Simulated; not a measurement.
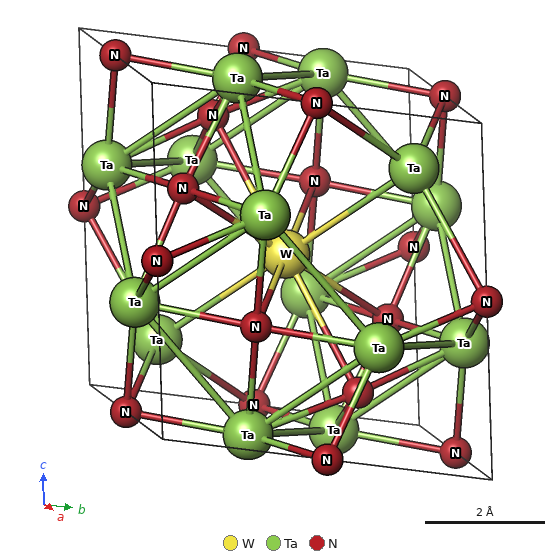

The figure gives a ball-and-stick picture of the atoms, viewed slightly off an axis. Atoms at the boundary of the supercell (the box) are drawn once for each face, edge or corner they touch. The host is TaN, in a cell of 18 sites, and the cell is neutral.

### Describe the defect.

Tungsten on a tantalum site (a substitutional impurity). It is bonded to six N and two Ta (about 2.7 Å to N, 2.9 Å to Ta). Some metal-metal contacts may not be counted.

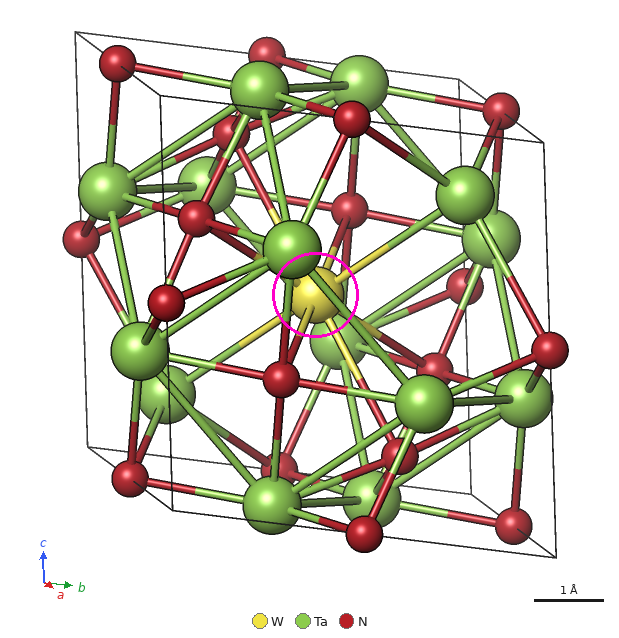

The same cell with a ring at the defect's site.

The atoms were relaxed in the host's cell with DFT PBE, scalar-relativistic, plane waves, PAW.

Run time: the PBE relaxation behind this (18 atoms in its input) took 28 s (wall time) on 4 threads of AMD EPYC 9B14 (Zen 4), with a peak memory of 1 GiB. The machine was shared, and the program was a development build.
